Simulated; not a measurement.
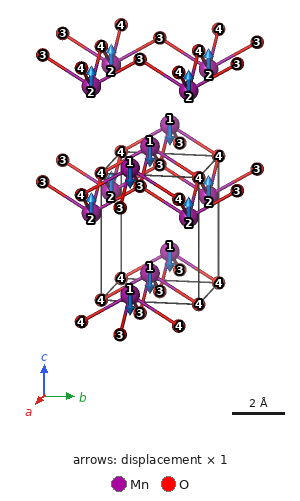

A relaxation of solid MnO (a generated structure, set up in P4/nmm) (coarse preliminary run). The starting structure is drawn; blue arrows show the displacements (the part carried along by the change of the cell is left out), at their true length.

A ball-and-stick model of the cell of the calculation, repeated 2 × 1 × 2 with one cell outlined, seen slightly off an axis.

Case: Sn → Mn on all its sites, cell and atoms relaxed.

The calculation used DFT PBE, scalar-relativistic, plane waves, PAW. Set-up: plane-wave cutoff 420 eV; k-point mesh 6 × 6 × 4; occupations gaussian; smearing width 0.1 eV; collinear spin; cell and atoms relaxed; force threshold 0.05 eV/Å; at most 60 steps.

Atoms of which element are displaced furthest, and by how much?

Answer. Manganese: up to 0.84 Å, against 0.00 Å for oxygen.

Describe the change and its energy.

Answer. The largest moves relative to the cell, 0.84 Å, are those of Mn1 and Mn2. Mn2 goes along +c. O stays in place. Cell: a = b 3.868 → 3.982 Å (+2.9 %), c 5.066 → 3.352 Å (−33.8 %). Volume −29.9 %. Among the contacts that change: Mn1–O3 2.255 → 1.992 Å. Among the angles between lasting bonds that change: O3–Mn1–O3 118.1° → 175.8°, Mn1–O3–Mn1 118.1° → 175.8°, Mn1–O3–Mn2 105.3° → 90.1°. The space group stays P4/nmm (No. 129). Over 14 accepted moves (18 points after the start) the energy falls by 700 meV per atom. The largest force component goes from 3.7 to 0.013 eV/Å. The pressure goes from −15.71 to −0.19 GPa. The line search rejected the trial steps at points 10, 11, 16 of the run, counted from 0. The SCF was repeated once at an unchanged geometry on a basis and grid sized afresh for the cell, which shifted the energy by 1.7 meV per atom at most. The run may lie on a higher electronic state than the lowest, so the end point isn't shown to be the ground-state structure. Cost: 3.5 min on 1 thread of Intel(R) Xeon(R) Platinum 8375C CPU @ 2.90GHz (Ice Lake), on a shared host, peak memory 0.48 GiB.
